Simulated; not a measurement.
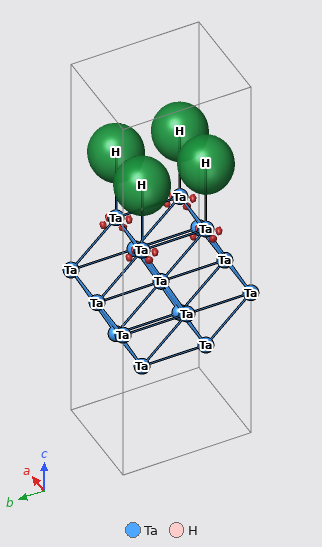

Figure 1: Ta3H (slab). Isosurfaces of the spin density (up minus down) at +0.02 (green) and −0.02 e/Å³ (red), seen at an oblique angle. Sticks mark near contacts.

A point of a scan over the structure, not its minimum; not relaxed (largest force 1.7 eV/Å); PAW files of the earlier set (soft_1); spin-polarised.

The calculation used an electronic-structure code, DFT PBE, scalar-relativistic, plane waves, PAW.

The density is the valence pseudo-density of a PAW calculation; it isn't the true density close to the nuclei.

```
CELL_PARAMETERS angstrom
2.87431 0.00000 0.00000
-0.95810 2.70993 0.00000
0.00000 0.00000 21.52669
ATOMIC_POSITIONS crystal
Ta 0.50000 0.50000 0.18582
Ta 0.00000 0.00000 0.29097
Ta 0.50000 0.50000 0.39610
H 0.50000 0.50000 0.51549
```

> Which atoms carry the moments, and with what signs?

The largest spin moments sit on H: +0.4 μB in one cell of 4 atoms, with smaller moments on other sites: Ta (up to −0.05 μB): a single local moment. The cell of the calculation (4 atoms) carries 0.3 μB of net spin moment.

Timing: the PBE single point behind this (4 atoms in its input) took 92 s of wall time on one thread of Arm Neoverse N1, with a peak memory of 0.46 GiB. Command: `dft run input.yaml --threads 1 --pin off --max-ram 3072MiB --backend cpu --events-out ev --progress --plain --runs-dir out`. The host was shared with other jobs. The program was a development build.
